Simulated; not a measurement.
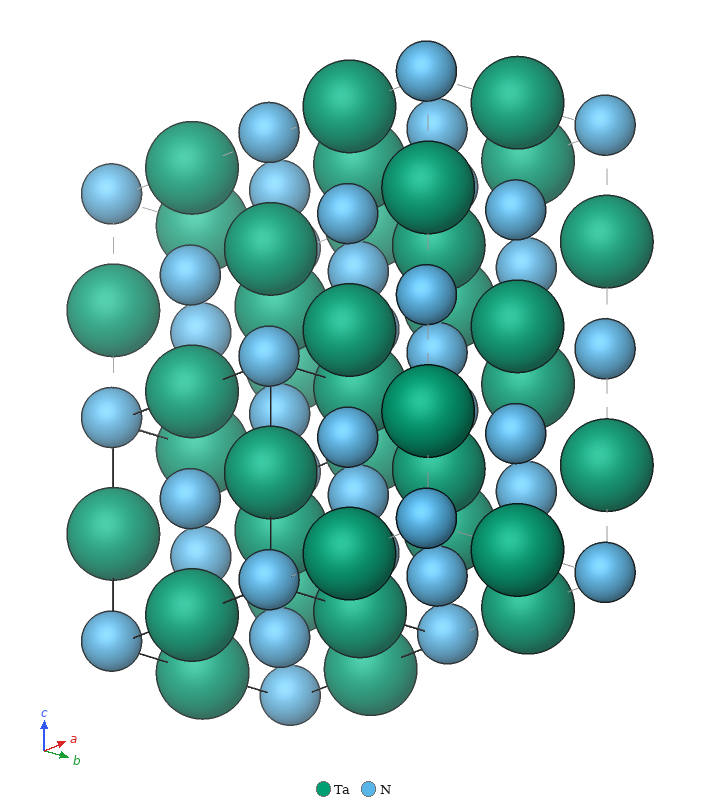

A spheres-only rendering, viewed from a general direction. A 2×1×2 array of cells is drawn; the drawn cell (a repeat of the simulation cell) has the solid edges.

Give a description of the structure.

- The structure is one of TaN.
- Strictly the space group is Cm (No. 8, within 0.01 Å). It is a distorted form of a face-centred cubic structure, space group Fm-3m (No. 225) within 0.25 Å: rock salt (NaCl type).
- It has 8 atoms to the cell (4 Ta, 4 N).

The initial geometry was a structure as deposited in the Crystallography Open Database. The cell was then strained or its atoms displaced on purpose. A calculation with the program used it as input.

At this level of theory the cell isn't at rest (compressed, at 6 GPa and force components up to 0.7 eV/Å), so its distances can differ from those at equilibrium, the more so the softer the solid.

Time and hardware: the PBEsol single point behind this (2 atoms in its input) needed 17 s of wall time on one thread (processor not recorded). The program was a development build.
